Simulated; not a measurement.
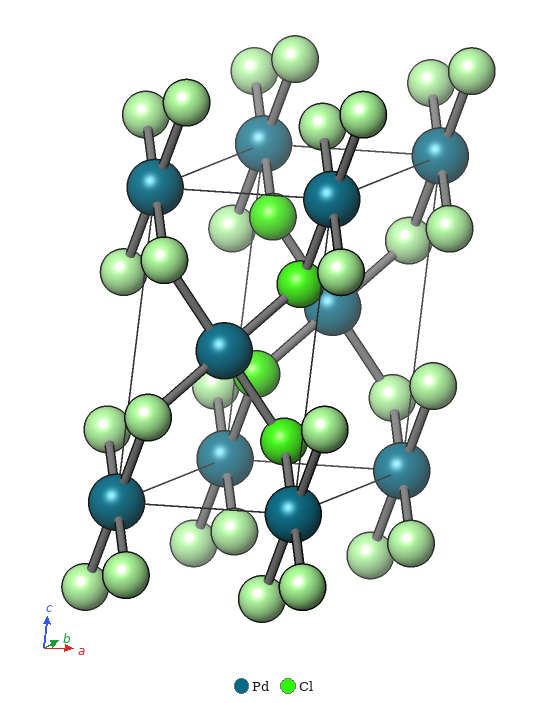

Structure drawing (ball-and-stick), viewed slightly off an axis. The parallelepiped is the conventional unit cell. Outside the box, the atoms bonded to those within are drawn, in fainter colours.

PdCl2, space group P-1 (No. 2), a = 3.837 Å, b = 5.515 Å, c = 6.455 Å, α = 72.34°, β = 89.37°, γ = 87.88°. Origin of the cell: a structure listed in the Materials Project. The cell was then strained or its atoms displaced on purpose. It was the input of a calculation with the program.

This one geometry was computed with an electronic-structure code (DFT, plane waves, PAW) at three levels of theory: PBE, HSE06 and r2SCAN.

**Which level gives the highest pressure at this volume, and what does that say about its equilibrium volume?**

Highest: PBE (2.9 GPa), which points to the largest equilibrium volume. Lowest, with the smallest volume: HSE06 (1.2 GPa) and r2SCAN (1.2 GPa). Levels within 0.5 GPa of each other can't be told apart.

**How does the band gap change with the level of theory?**

PBE: a gap of 0.53 eV, indirect; r2SCAN: a gap of 0.79 eV, indirect; HSE06: a gap of 2.09 eV, indirect.

**Collect the results in a table.**

| level | cutoff (eV) | k-mesh of the run's cell | gap (eV) | pressure (GPa) |
| --- | --- | --- | --- | --- |
| PBE | 420 | 6×6×4 | 0.53 | 2.9 |
| HSE06 | 420 | 4×4×2 | 2.09 | 1.2 |
| r2SCAN | 500 | 6×6×4 | 0.79 | 1.2 |

Gaps are taken on the k-mesh, the band path or extra points of each run.

Wall times with 6 atoms in the input: PBE single point, 9.5 s; r2SCAN single point, 22 s; HSE06 single point, 98 s. They ran on 4 threads of Arm Neoverse V1. Launch command: `dft run input.yaml --threads 4 --pin off --max-ram 4608MiB --backend cpu --events-out ev --progress --plain --runs-dir out`. The times give a sense of scale, and aren't a controlled comparison. The hosts were shared, so the times are rough. The program was a development build.
